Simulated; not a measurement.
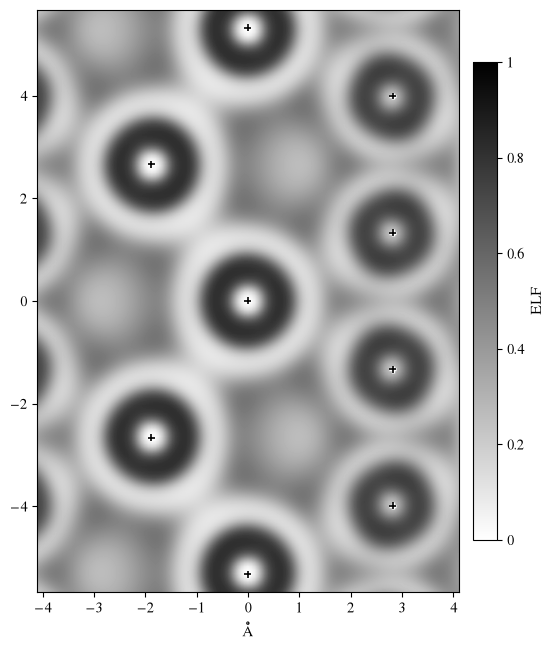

The electron localisation function on a plane through atoms (crosses mark nuclei in the plane).

The calculation used an electronic-structure code, DFT PBEsol, scalar-relativistic, plane waves, PAW.

Candidates:
A. ZrMo₂, a = 7.53 Å, b = 7.53 Å, c = 7.53 Å, α = 90.00°, β = 90.00°, γ = 90.00°. Space group Fd-3m; computed without spin polarisation.
B. BaO, a = 3.75 Å, b = 3.75 Å, c = 6.54 Å, α = 90.00°, β = 90.00°, γ = 120.00°. Space group P6₃/mmc; a structure from a database of computed crystals, not necessarily the ambient phase.
C. Sr₃SnO, a = 5.09 Å, b = 5.09 Å, c = 5.09 Å, α = 90.00°, β = 90.00°, γ = 90.00°. Space group Pm-3m.

### Which system is this?

Candidate A: ZrMo₂ on the (011) plane of the conventional cell, which holds Zr and Mo. Mo–Mo (2.66 Å): the ELF is about 0.25 at the midpoint: no shared electron pair shows on this line. Zr–Mo (3.12 Å): the ELF is about 0.25 at the midpoint (no localised pair shows between them).

Cost: 3 timed runs behind this (PBEsol cell relaxation; inputs of 4 to 6 atoms) took 4.6 to 27 s of wall time each, on 2 threads (processor not recorded). Launch command: `dft run input.yaml --threads 2 --pin off --max-ram 5120MiB --backend cpu --events-out ev --progress --plain --runs-dir out`. The program was a development build.
